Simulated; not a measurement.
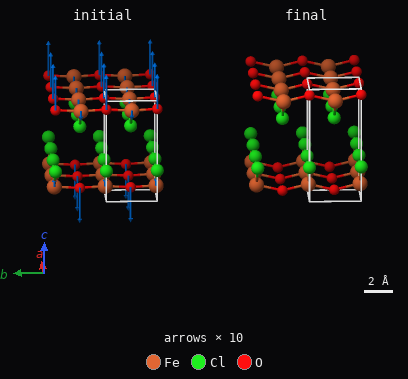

The structure of crystalline FeClO (built on the FeClO-type type) (coarse preliminary run) before (left) and after (right) a relaxation, at one scale. The blue arrows give the displacements (the part carried along by the change of the cell is left out), 10 times their true length.

The picture is a ball-and-stick view of the cell of the calculation, repeated 3 × 2 × 1 with one cell outlined, seen from a free direction.

All numbers below come from DFT PBE, scalar-relativistic, plane waves, PAW.

Input
```yaml
crystal:
  lattice:
    - [3.3109635357, 0.0, 0.0]
    - [0.0, 3.7624585633, 0.0]
    - [0.0, 0.0, 7.6754154691]
  atoms:
    - { symbol: Fe, position: [0.5, 0.0, 0.097], spin: 5.0 }
    - { symbol: Fe, position: [0.0, 0.5, 0.903], spin: 5.0 }
    - { symbol: Cl, position: [0.0, 0.0, 0.305] }
    - { symbol: Cl, position: [0.5, 0.5, 0.695] }
    - { symbol: O, position: [0.0, 0.0, 0.917] }
    - { symbol: O, position: [0.5, 0.5, 0.083] }
basis:
  ecutwfc: 420
  ecutrho_ratio: 4
kpoints:
  mp_grid: { grid: [6, 6, 4] }
hamiltonian:
  xc: pbe
scf:
  occupations: { method: gaussian, width: 0.05 }
output:
  forces: true
  stress: true
  eigenvalues: true
  populations: true
magnetization:
  spin_polarized: true
relax:
  f_tol: 0.03
  max_steps: 60
  cell: { stress_tol: 0.3 }
```

Run as
```bash
dft run input.yaml --threads 4 --pin off --max-ram 7168MiB --backend cpu --events-out ev --progress --plain --runs-dir out
```

Q: Describe what moved and what it gained.

A: Over 9 accepted moves (13 points after the start) the energy falls by 0.310 eV per cell of the calculation. The largest force component goes from 0.98 to 0.0022 eV/Å. The pressure goes from 5.28 to 0.07 GPa. The line search rejected the trial steps at points 4, 7 of the run, counted from 0. At 2 points the geometry stayed and the basis and grid were re-selected for the new cell (energy shift of 27.0 meV per cell of the calculation at most each time). The largest moves relative to the cell, 0.27 Å, are those of O5 and O6. O5 goes along +c. Largest moves by element: O 0.27 Å, Fe 0.07 Å. Cl stays in place. The drawn cell changes as follows: a 3.311 → 3.307 Å (−0.1 %), b 3.762 → 3.828 Å (+1.7 %), c 7.675 → 8.572 Å (+11.7 %); the volume changes by +13.5 %. Some distances before and after: Fe1–O6 1.884 → 1.968 Å, Fe1–Cl3 2.300 → 2.382 Å, Fe1–O5 2.156 → 2.132 Å. Among the angles between lasting bonds that change: O6–Fe1–O6 173.5° → 152.9°, Fe2–O5–Fe2 173.5° → 152.9°, Cl3–Fe1–O6 92.3° → 99.7°. The space group stays Pmmn (No. 59). The run may lie on a higher electronic state than the lowest, so the end point isn't shown to be the ground-state structure. The run took 2 min on 4 threads of Arm Neoverse V1, on a shared host, peak memory 0.66 GiB.

Limits of the set-up: without a dispersion correction the spacing of layers or molecules that only dispersion holds together is unreliable.
